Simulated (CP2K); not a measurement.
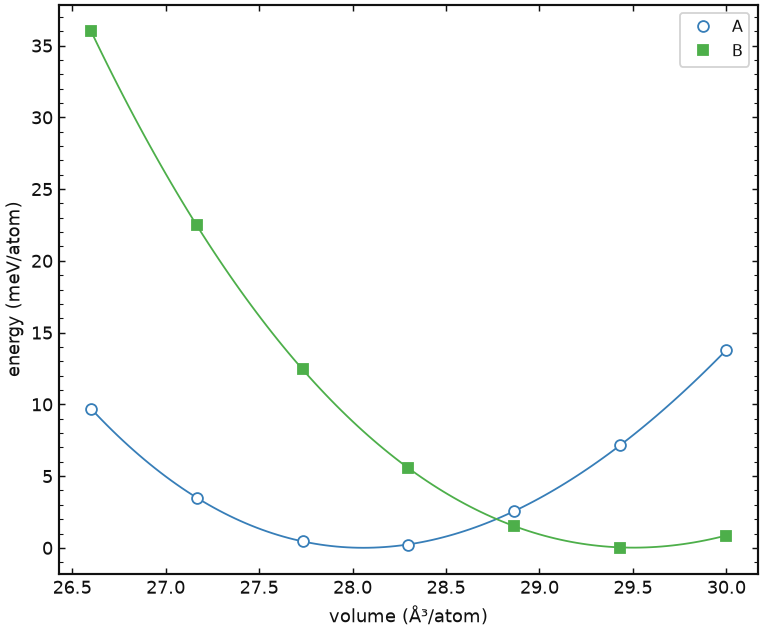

The figure compares two calculations of the energy against volume, each curve from its own zero. The first is for SrCl₂, space group Fm-3m (No. 225).

The cell holds 3 atoms.

Calculation (CP2K 2026.2): DFT in Gaussian orbitals with a plane-wave density, no spin polarisation; energies at scaled volumes of the given cell, shape and fractions fixed, counted from the fit's minimum, third-order Birch-Murnaghan fit. Level: PBEsol.

- k mesh: 7×7×7
- occupations: Fermi–Dirac
- smearing width: 0.05 eV
- potentials: GTH PBE with UZH TZVP basis
- density cutoff: 8163 eV
- program settings: ngrids 5, basis sets Sr TZVP-MOLOPT-PBE-GTH-q10, basis sets Cl TZVP-MOLOPT-PBE-GTH-q7, cutoff ry 600 Ry, rel cutoff ry 60 Ry

In the second, the level changes from PBEsol to PBE.

Q: Which of A and B is the second calculation, and what did the change do?

A: B. The equilibrium volume rises from 28.06 to 29.50 Å³/atom (+5.1 %) and the bulk modulus falls from 37.2 to 33.5 GPa (−10 %).

V0 and the bulk modulus come from third-order Birch–Murnaghan fits.

Wall times with 3 atoms in the input: PBEsol equation of state, 1.7 min on one thread of Arm Neoverse V1; PBE equation of state, 1.9 min on one thread of Arm Neoverse V2. This isn't a like-for-like benchmark. The hosts were shared, so the times are rough.
